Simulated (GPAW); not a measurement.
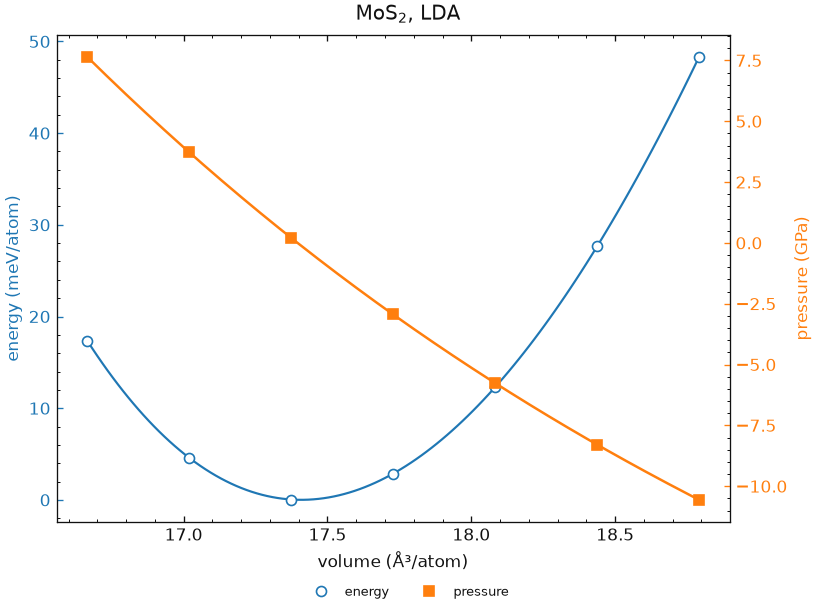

Plotted: energy and pressure against volume for MoS₂, space group R3m (No. 160).

Cell as given: a = 6.415 Å, b = 6.415 Å, c = 6.415 Å, α = 28.52°, β = 28.52°, γ = 28.52°; 3 atoms.

Method: PAW DFT in plane waves, on a grid or in atomic orbitals, no spin polarisation; energies at scaled volumes of the given cell, shape and fractions fixed, counted from the fit's minimum, third-order Birch-Murnaghan fit (GPAW 26.7.0). Level: LDA.

```
         setting                                 value
          k mesh                                 7×7×7
     occupations                           Fermi–Dirac
  smearing width                               0.05 eV
      potentials  GPAW PAW data sets (gpaw data 1.2.1)
     wave cutoff                                600 eV
program settings                              basis pw
```

The numbers behind the figure:

| volume (Å³/atom) | energy (meV/atom) | pressure (GPa) |
| --- | --- | --- |
| 16.66 | 17.36 | 7.65 |
| 17.02 | 4.58 | 3.73 |
| 17.37 | 0.04 | 0.21 |
| 17.73 | 2.86 | −2.94 |
| 18.08 | 12.29 | −5.76 |
| 18.44 | 27.65 | −8.29 |
| 18.79 | 48.33 | −10.56 |

Note: the atomic fractions, and in a volume scan the shape, are frozen while scaling, which makes layered, chain and framework solids too stiff.

Timing: the LDA equation of state behind this (3 atoms in its input) took 16 min of wall time on one thread of Arm Neoverse V1. The host was shared with other jobs, which can slow a run.
